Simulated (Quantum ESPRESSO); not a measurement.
# Run report: AlPt, band-structure run (part 2 of 2)

AlPt (2 atoms in the cell); Kohn-Sham DFT of a periodic cell, PBEsol, spin-orbit coupling, PseudoDojo 0.4 FR PBEsol standard, no spin polarisation (Quantum ESPRESSO 7.5); cutoff 1142.88 eV, 9×9×9 k-mesh, fermi-dirac of 0.05 eV. The structure derives from a Materials Project entry.

Geometry of the input (Å; fractional positions):
```
3.0915  0.0000  0.0000
0.0000  3.0915  0.0000
0.0000  0.0000  3.0915
Pt 0.5000  0.5000  0.5000
Al 0.0000  0.0000  0.0000
```

## The program's output, continued
```
   -81.8937 -81.8937 -47.1975 -47.1975 -32.2148 -32.2148 -32.1615 -32.1615
     7.4132   7.4132  11.0412  11.0412  11.6154  11.6154  12.7865  12.7865
    13.3619  13.3619  14.3742  14.3742  16.6219  16.6219  21.8260  21.8260
    23.8402  23.8402  24.1753  24.1753  27.9040  27.9040  28.3116  28.3116
    29.2308  29.2308

          k = 0.0000 0.1111 0.4444 (  2596 PWs)   bands (ev):

   -81.8932 -81.8932 -47.1996 -47.1996 -32.2294 -32.2294 -32.1596 -32.1596
     8.6041   8.6041  10.1244  10.1244  11.7253  11.7253  12.5808  12.5808
    13.1734  13.1734  14.4143  14.4143  16.0995  16.0995  22.7621  22.7621
    23.7157  23.7157  25.4002  25.4002  26.3180  26.3180  27.3802  27.3802
    28.9887  28.9888

          k = 0.0000 0.2222 0.2222 (  2610 PWs)   bands (ev):

   -81.8938 -81.8938 -47.1971 -47.1971 -32.2025 -32.2025 -32.1712 -32.1712
     7.0312   7.0312  11.3120  11.3120  11.7367  11.7367  12.8162  12.8162
    13.6309  13.6309  14.0379  14.0379  18.3810  18.3810  19.1001  19.1001
    23.4712  23.4712  24.6440  24.6440  28.4725  28.4725  29.6270  29.6270
    30.3770  30.3770

          k = 0.0000 0.2222 0.3333 (  2612 PWs)   bands (ev):

   -81.8931 -81.8931 -47.2002 -47.2002 -32.2211 -32.2211 -32.1719 -32.1719
     7.9620   7.9620  10.9514  10.9514  11.9335  11.9335  12.7057  12.7057
    13.4313  13.4313  13.9751  13.9751  16.9916  16.9916  19.8898  19.8898
    23.7712  23.7712  24.7089  24.7089  27.0261  27.0261  28.9621  28.9621
    30.4762  30.4762

          k = 0.0000 0.2222 0.4444 (  2592 PWs)   bands (ev):

   -81.8926 -81.8926 -47.2023 -47.2023 -32.2346 -32.2346 -32.1709 -32.1709
     9.0652   9.0652  10.1392  10.1392  12.0121  12.0121  12.7564  12.7564
    13.3181  13.3181  14.0262  14.0262  16.1336  16.1336  21.0393  21.0393
    22.5859  22.5859  25.9053  25.9053  26.1192  26.1192  27.6628  27.6628
    30.8780  30.8780

          k = 0.0000 0.3333 0.3333 (  2606 PWs)   bands (ev):

   -81.8924 -81.8924 -47.2033 -47.2033 -32.2340 -32.2340 -32.1778 -32.1778
     8.6931   8.6931  10.7451  10.7451  12.3023  12.3023  12.8039  12.8039
    13.5123  13.5123  13.6645  13.6645  16.9010  16.9010  18.8434  18.8434
    22.5837  22.5837  25.4359  25.4359  26.9866  26.9866  28.9243  28.9243
    30.4164  30.4164

          k = 0.0000 0.3333 0.4444 (  2596 PWs)   bands (ev):

   -81.8919 -81.8919 -47.2054 -47.2054 -32.2450 -32.2450 -32.1791 -32.1791
     9.2810   9.2810  10.5562  10.5562  12.4480  12.4480  12.9887  12.9887
    13.5638  13.5638  13.6658  13.6658  16.0782  16.0782  19.2135  19.2135
    21.3696  21.3696  25.6974  25.6974  26.9690  26.9690  29.1763  29.1763
    30.0891  30.0891

          k = 0.0000 0.4444 0.4444 (  2602 PWs)   bands (ev):

   -81.8914 -81.8914 -47.2074 -47.2074 -32.2542 -32.2542 -32.1820 -32.1820
     9.2485   9.2485  11.0432  11.0432  12.8646  12.8646  13.1998  13.1998
    13.4775  13.4775  13.8864  13.8864  15.7335  15.7335  18.1712  18.1712
    20.5474  20.5474  25.3969  25.3969  28.0948  28.0948  29.0971  29.0971
    30.7082  30.7083

          k = 0.1111 0.1111 0.1111 (  2593 PWs)   bands (ev):

   -81.8948 -81.8948 -47.1927 -47.1927 -32.1733 -32.1733 -32.1727 -32.1727
     5.9917   5.9917  11.3235  11.3235  11.3724  11.3724  13.5339  13.5339
    13.8024  13.8024  14.3567  14.3567  19.8595  19.8595  20.3543  20.3543
    20.4456  20.4456  26.7067  26.7067  26.7489  26.7489  28.8038  28.8038
    31.6380  31.6381

          k = 0.1111 0.1111 0.2222 (  2600 PWs)   bands (ev):

   -81.8942 -81.8942 -47.1954 -47.1954 -32.1930 -32.1930 -32.1704 -32.1704
     6.6275   6.6275  11.4127  11.4127  11.5331  11.5331  13.1018  13.1018
    13.5789  13.5789  14.1528  14.1528  18.2895  18.2895  20.8746  20.8746
    21.2871  21.2871  25.8970  25.8970  27.8906  27.8906  29.5670  29.5670
    30.7479  30.7480

          k = 0.1111 0.1111 0.3333 (  2600 PWs)   bands (ev):

   -81.8935 -81.8935 -47.1986 -47.1986 -32.2155 -32.2155 -32.1673 -32.1673
     7.6081   7.6081  11.0938  11.0938  11.6791  11.6791  12.6885  12.6885
    13.3971  13.3971  14.1757  14.1757  16.8281  16.8281  21.9430  21.9430
    22.3142  22.3142  25.1219  25.1219  27.0672  27.0672  28.9887  28.9887
    29.5291  29.5291

          k = 0.1111 0.1111 0.4444 (  2596 PWs)   bands (ev):

   -81.8930 -81.8930 -47.2007 -47.2007 -32.2302 -32.2302 -32.1654 -32.1654
     8.7942   8.7942  10.1485  10.1485  11.7963  11.7963  12.4473  12.4473
    13.4032  13.4032  14.2387  14.2387  16.1374  16.1374  22.8471  22.8471
    23.2996  23.2996  24.7654  24.7654  25.3211  25.3211  28.3689  28.3689
    29.2334  29.2334

          k = 0.1111 0.2222 0.2222 (  2602 PWs)   bands (ev):

   -81.8936 -81.8936 -47.1982 -47.1982 -32.2014 -32.2014 -32.1789 -32.1789
     7.2311   7.2311  11.4300  11.4300  11.7796  11.7796  12.7796  12.7796
    13.4976  13.4976  13.7973  13.7973  18.7846  18.7846  19.3286  19.3286
    21.8823  21.8823  25.8243  25.8243  28.2247  28.2247  28.9934  28.9934
    29.9406  29.9406

          k = 0.1111 0.2222 0.3333 (  2606 PWs)   bands (ev):

   -81.8928 -81.8928 -47.2013 -47.2013 -32.2205 -32.2205 -32.1790 -32.1790
     8.1392   8.1392  11.0868  11.0868  11.9218  11.9218  12.5668  12.5668
    13.4795  13.4795  13.7947  13.7947  17.2774  17.2774  20.1449  20.1449
    22.8156  22.8156  24.5085  24.5085  26.9455  26.9455  28.9690  28.9690
    30.2632  30.2632

          k = 0.1111 0.2222 0.4444 (  2591 PWs)   bands (ev):

   -81.8924 -81.8924 -47.2034 -47.2034 -32.2343 -32.2343 -32.1777 -32.1777
     9.2031   9.2031  10.2857  10.2857  11.9583  11.9583  12.4284  12.4284
    13.6676  13.6676  13.9954  13.9954  16.2234  16.2234  21.3156  21.3156
    22.7693  22.7693  23.8840  23.8840  25.8510  25.8510  28.3505  28.3505
    30.4770  30.4770

          k = 0.1111 0.3333 0.3333 (  2596 PWs)   bands (ev):

   -81.8921 -81.8921 -47.2044 -47.2044 -32.2328 -32.2328 -32.1854 -32.1854
     8.8361   8.8361  10.9146  10.9146  12.1518  12.1518  12.5927  12.5927
    13.5144  13.5144  13.7875  13.7875  17.2859  17.2859  19.0015  19.0015
    22.7172  22.7172  23.6819  23.6819  27.4906  27.4906  28.8545  28.8545
    29.0850  29.0850

          k = 0.1111 0.3333 0.4444 (  2587 PWs)   bands (ev):

   -81.8916 -81.8916 -47.2064 -47.2064 -32.2439 -32.2439 -32.1866 -32.1866
     9.3823   9.3823  10.7599  10.7599  12.1173  12.1173  12.5943  12.5943
    13.6521  13.6521  14.2774  14.2774  16.2588  16.2588  19.4563  19.4563
    21.3081  21.3081  24.2376  24.2376  26.9852  26.9852  28.1068  28.1068
    30.4915  30.4915

          k = 0.1111 0.4444 0.4444 (  2589 PWs)   bands (ev):

   -81.8912 -81.8912 -47.2084 -47.2084 -32.2530 -32.2530 -32.1895 -32.1895
     9.3558   9.3558  11.2567  11.2567  12.2054  12.2054  12.5564  12.5564
    14.1407  14.1407  14.6728  14.6728  15.9333  15.9333  18.2773  18.2773
    20.3376  20.3376  24.4892  24.4892  27.4152  27.4152  28.1757  28.1757
    30.7306  30.7306

          k = 0.2222 0.2222 0.2222 (  2599 PWs)   bands (ev):

   -81.8929 -81.8929 -47.2009 -47.2009 -32.1991 -32.1991 -32.1979 -32.1979
     7.7934   7.7934  11.5410  11.5410  11.9819  11.9819  12.5426  12.5426
    13.4026  13.4026  13.4152  13.4152  19.7323  19.7323  19.7697  19.7697
    19.9452  19.9452  26.2789  26.2789  27.1445  27.1445  27.5124  27.5124
    30.9631  31.1863

          k = 0.2222 0.2222 0.3333 (  2590 PWs)   bands (ev):

   -81.8922 -81.8922 -47.2040 -47.2040 -32.2207 -32.2207 -32.1952 -32.1952
     8.6092   8.6092  11.2943  11.2943  11.8772  11.8772  12.4443  12.4443
    13.4050  13.4050  13.7093  13.7093  17.9243  17.9243  20.6010  20.6010
    20.9941  20.9941  24.5545  24.5545  25.5109  25.5109  28.1482  28.1482
    31.0893  31.0893

          k = 0.2222 0.2222 0.4444 (  2586 PWs)   bands (ev):

   -81.8917 -81.8917 -47.2060 -47.2060 -32.2350 -32.2350 -32.1931 -32.1931
     9.4786   9.4786  10.6769  10.6769  11.6483  11.6483  12.4800  12.4800
    13.4945  13.4945  14.5255  14.5255  16.4580  16.4580  21.4597  21.4597
    22.3139  22.3139  23.0452  23.0452  23.9022  23.9022  28.3037  28.3037
    31.1504  31.1505

          k = 0.2222 0.3333 0.3333 (  2580 PWs)   bands (ev):

   -81.8915 -81.8915 -47.2071 -47.2071 -32.2298 -32.2298 -32.2046 -32.2046
     9.1978   9.1978  11.1426  11.1426  11.8217  11.8217  12.5082  12.5082
    13.6468  13.6468  13.9561  13.9561  18.2382  18.2382  19.3020  19.3020
    21.4944  21.4944  23.0799  23.0799  25.5865  25.5865  26.8505  26.8505
    31.2837  31.2837

          k = 0.2222 0.3333 0.4444 (  2584 PWs)   bands (ev):

   -81.8910 -81.8910 -47.2091 -47.2091 -32.2414 -32.2414 -32.2052 -32.2052
     9.6383   9.6383  10.9862  10.9862  11.5763  11.5763  12.5984  12.5984
    13.8444  13.8444  15.0083  15.0083  16.7622  16.7622  19.8927  19.8927
    21.0253  21.0253  22.9570  22.9570  24.5811  24.5811  26.9964  26.9964
    30.6967  30.6967

          k = 0.2222 0.4444 0.4444 (  2579 PWs)   bands (ev):

   -81.8905 -81.8905 -47.2111 -47.2111 -32.2499 -32.2499 -32.2086 -32.2086
     9.6458   9.6458  11.1025  11.1025  11.6113  11.6113  12.6069  12.6069
    14.8649  14.8649  15.4770  15.4770  16.7050  16.7050  18.5730  18.5730
    19.6813  19.6813  23.4262  23.4262  25.4534  25.4534  26.2981  26.2981
    28.8607  28.8607

          k = 0.3333 0.3333 0.3333 (  2566 PWs)   bands (ev):

   -81.8907 -81.8907 -47.2101 -47.2101 -32.2268 -32.2268 -32.2260 -32.2260
     9.6177   9.6177  10.9517  10.9517  11.4475  11.4475  13.1733  13.1733
    14.0906  14.0906  14.1289  14.1289  19.3384  19.3384  19.5020  19.5020
    19.5284  19.5284  22.9700  22.9700  24.6568  24.6568  25.0427  25.0427
    29.9833  29.9833

          k = 0.3333 0.3333 0.4444 (  2584 PWs)   bands (ev):

   -81.8903 -81.8903 -47.2121 -47.2121 -32.2406 -32.2406 -32.2242 -32.2242
     9.9074   9.9074  10.7471  10.7471  11.2107  11.2107  13.5088  13.5088
    14.1974  14.1974  15.5292  15.5292  17.4585  17.4585  19.3409  19.3409
    20.7339  20.7339  22.4211  22.4211  23.2547  23.2547  25.4201  25.4201
    28.2602  28.2602

          k = 0.3333 0.4444 0.4444 (  2576 PWs)   bands (ev):

   -81.8898 -81.8898 -47.2141 -47.2141 -32.2464 -32.2464 -32.2301 -32.2301
    10.0061  10.0061  10.6045  10.6045  11.0360  11.0360  13.9086  13.9086
    15.1369  15.1369  16.2535  16.2535  17.8125  17.8125  18.4599  18.4599
    19.2998  19.2998  22.8291  22.8291  23.5738  23.5738  24.4497  24.4497
    26.1446  26.1446

          k = 0.4444 0.4444 0.4444 (  2554 PWs)   bands (ev):

   -81.8893 -81.8893 -47.2161 -47.2161 -32.2442 -32.2442 -32.2441 -32.2441
    10.2121  10.2121  10.3346  10.3346  10.7905  10.7905  15.0940  15.0940
    15.2959  15.2959  17.0639  17.0639  17.8112  17.8112  18.5903  18.5903
    19.2554  19.2554  22.1829  22.1829  23.0323  23.0323  23.1878  23.1878
    24.1607  24.1607

     the Fermi energy is    16.8556 ev

!    total energy              =    -266.33027475 Ry
     estimated scf accuracy    <          9.1E-11 Ry
     smearing contrib. (-TS)   =      -0.00054545 Ry
     internal energy E=F+TS    =    -266.32972931 Ry

     The total energy is F=E-TS. E is the sum of the following terms:
     one-electron contribution =     -99.92679499 Ry
     hartree contribution      =      59.84898063 Ry
     xc contribution           =     -49.70309490 Ry
     ewald contribution        =    -176.54882005 Ry

     convergence has been achieved in   8 iterations

     Forces acting on atoms (cartesian axes, Ry/au):

     atom    1 type  1   force =     0.00000000    0.00000000    0.00000000
     atom    2 type  2   force =     0.00000000    0.00000000    0.00000000

     Total force =     0.000000     Total SCF correction =     0.000000

     Computing stress (Cartesian axis) and pressure

          total   stress  (Ry/bohr**3)                   (kbar)     P=      -59.65
  -0.00040549   0.00000000   0.00000000          -59.65        0.00        0.00
   0.00000000  -0.00040549   0.00000000            0.00      -59.65        0.00
   0.00000000   0.00000000  -0.00040549            0.00        0.00      -59.65

=------------------------------------------------------------------------------=
   JOB DONE.
=------------------------------------------------------------------------------=
```

## File pp_density.out
```
This program is part of the open-source Quantum ESPRESSO suite
     for quantum simulation of materials; please cite
         "P. Giannozzi et al., J. Phys.:Condens. Matter 21 395502 (2009);
         "P. Giannozzi et al., J. Phys.:Condens. Matter 29 465901 (2017);
         "P. Giannozzi et al., J. Chem. Phys. 152 154105 (2020);
          URL
     in publications or presentations arising from this work. More details at

     ./tmp/pwscf.save/

     IMPORTANT: XC functional enforced from input :
     Exchange-correlation= PBESOL
                           (   1   4  10   8   0   0   0)
     Any further DFT definition will be discarded
     Please, verify this is what you really want

     G-vector sticks info
     --------------------
     sticks:   dense  smooth     PW     G-vecs:    dense   smooth      PW
     Sum         917     917    277                20719    20719    3407

     Using Slab Decomposition

     Calling punch_plot, plot_num =   0
     Writing data to file  density.dat
     Reading data from file  density.dat

     Writing data to be plotted to file density.cube
     Plot Type: 3D                     Output format: Gaussian cube

=------------------------------------------------------------------------------=
   JOB DONE.
=------------------------------------------------------------------------------=
```

## File pp_potential.out
```
This program is part of the open-source Quantum ESPRESSO suite
     for quantum simulation of materials; please cite
         "P. Giannozzi et al., J. Phys.:Condens. Matter 21 395502 (2009);
         "P. Giannozzi et al., J. Phys.:Condens. Matter 29 465901 (2017);
         "P. Giannozzi et al., J. Chem. Phys. 152 154105 (2020);
          URL
     in publications or presentations arising from this work. More details at

     ./tmp/pwscf.save/

     IMPORTANT: XC functional enforced from input :
     Exchange-correlation= PBESOL
                           (   1   4  10   8   0   0   0)
     Any further DFT definition will be discarded
     Please, verify this is what you really want

     G-vector sticks info
     --------------------
     sticks:   dense  smooth     PW     G-vecs:    dense   smooth      PW
     Sum         917     917    277                20719    20719    3407

     Using Slab Decomposition

     Calling punch_plot, plot_num =  11
     Writing data to file  potential.dat
     Reading data from file  potential.dat

     Writing data to be plotted to file potential.cube
     Plot Type: 3D                     Output format: Gaussian cube

=------------------------------------------------------------------------------=
   JOB DONE.
=------------------------------------------------------------------------------=
```

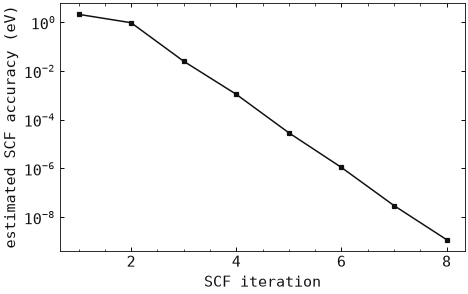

Fig. 1: Convergence of the self-consistent field: estimated SCF accuracy against the iteration. The field takes 8 iterations in all.

## Summary

```json
{"quantity": "outcome", "value": "converged"}
{"quantity": "space group (tolerance 0.01 Å)", "value": "Pm-3m (221)"}
{"quantity": "electrons treated", "value": "21"}
{"quantity": "free energy", "value": "−3623.6080 eV"}
{"quantity": "Fermi energy", "value": "16.856 eV"}
{"quantity": "gap on the k-point mesh", "value": "none (metallic)"}
{"quantity": "pressure", "value": "−5.97 GPa"}
{"quantity": "largest force (length of the vector)", "value": "under 0.001 eV/Å"}
{"quantity": "hardware", "value": "2 threads of AMD EPYC (Zen 5), 64 GiB of memory available, shared host"}
{"quantity": "wall time", "value": "53 s (CPU time 1.7 min)"}
{"quantity": "peak memory", "value": "0.3 GiB"}
```

Further notes kept with the run: eigenvalues not converged. The cell is under a tension of 6.0 GPa at this level, so it is not at its volume of zero pressure.
